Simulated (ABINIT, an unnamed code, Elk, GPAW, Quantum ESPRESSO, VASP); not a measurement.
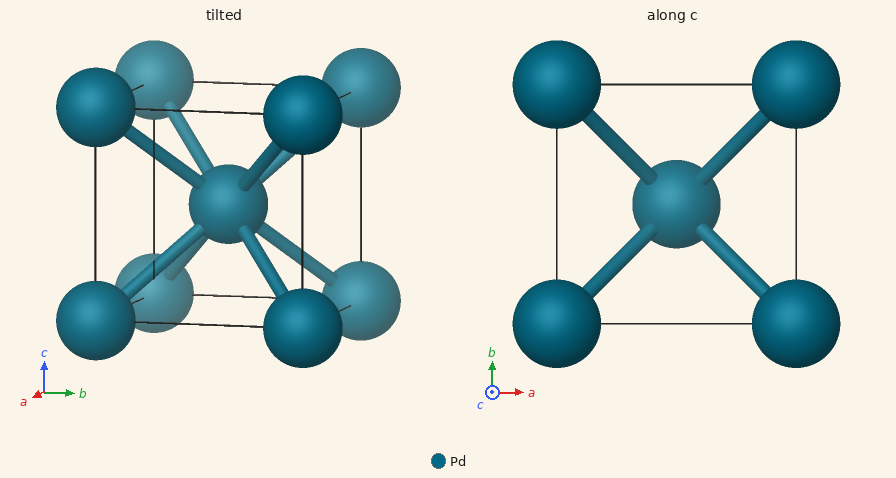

Pd, body-centred cubic (W type), space group Im-3m (No. 229), a = 3.145 Å, b = 3.145 Å, c = 3.145 Å, α = 90.00°, β = 90.00°, γ = 90.00° (15.55 Å³/atom). View slightly off an axis and along the c axis, drawn as a ball-and-stick model. One conventional unit cell is framed, with atoms on its boundary repeated. The cell is a structure listed in the Materials Project. This isn't the form of Pd at room conditions, which is fcc.

The cell was scaled uniformly, at fixed shape and fractional positions, in seven programs or potential sets. Alike in all runs: functional PBE; k mesh 12 × 12 × 12 on the run's cell of 1 atom; occupations fermi-dirac, width 0.05 eV; no spin polarisation; no spin-orbit coupling.

Energies from GPAW (PAW data 1.2.1):

```tsv
volume (Å³/atom)	E − E(lowest point) (meV/atom)
14.614	25.33
14.925	9.18
15.236	1.07
15.547	0.00
15.858	5.09
16.169	15.59
16.480	30.79
```

**What equilibrium volume and bulk modulus do these points give?**

V0 = 15.44 Å³/atom (a0 = 3.137 Å), B0 = 165 GPa and B0′ = 5.6. V0 lies 0.7 % below the volume of the cell as given.

The same fit in all programs:

```tsv
program	V0 (Å³/atom)	a0 (Å)	B0 (GPa)	B0′
GPAW (PAW data 1.2.1)	15.44	3.137	165	5.6
Quantum ESPRESSO (SSSP 1.3 efficiency)	15.43	3.137	165	5.6
unnamed code (unnamed-code PAW soft_1)	15.44	3.137	164	5.5
VASP (PBE potentials, release 64 Pd)	15.42	3.136	164	5.6
ABINIT (JTH PAW PBE v2.0)	15.41	3.135	163	6.4
unnamed-code LAPW (all-electron)	?	?	?	?
Elk (all-electron)	15.43	3.136	165	5.5
```

**Estimate the row of unnamed-code LAPW (all-electron).**

V0 = 15.43 Å³/atom, a0 = 3.137 Å, B0 = 165 GPa and B0′ = 5.5. The other rows span 15.41 to 15.44 Å³/atom and 163 to 165 GPa.

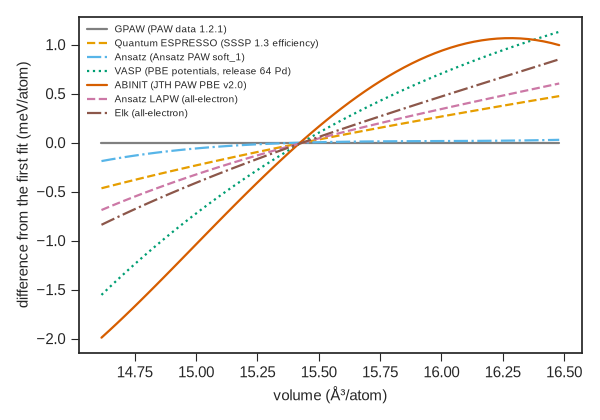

Each fitted curve, counted from its own minimum, less that of GPAW (PAW data 1.2.1). With one functional throughout, the spread comes from potentials, basis sets and numerical settings; B0′ is uncertain by a few tenths over so narrow a range. That of ABINIT (JTH PAW PBE v2.0) lies further off, for reasons not traced.

Wall-clock times: PBE equation of state in the unnamed code (2 runs), 7.6 to 35 s each on one thread. Each time covers all that its run computed. The hosts were shared, and the unnamed code was a development build. The version of Quantum ESPRESSO was 7.5.
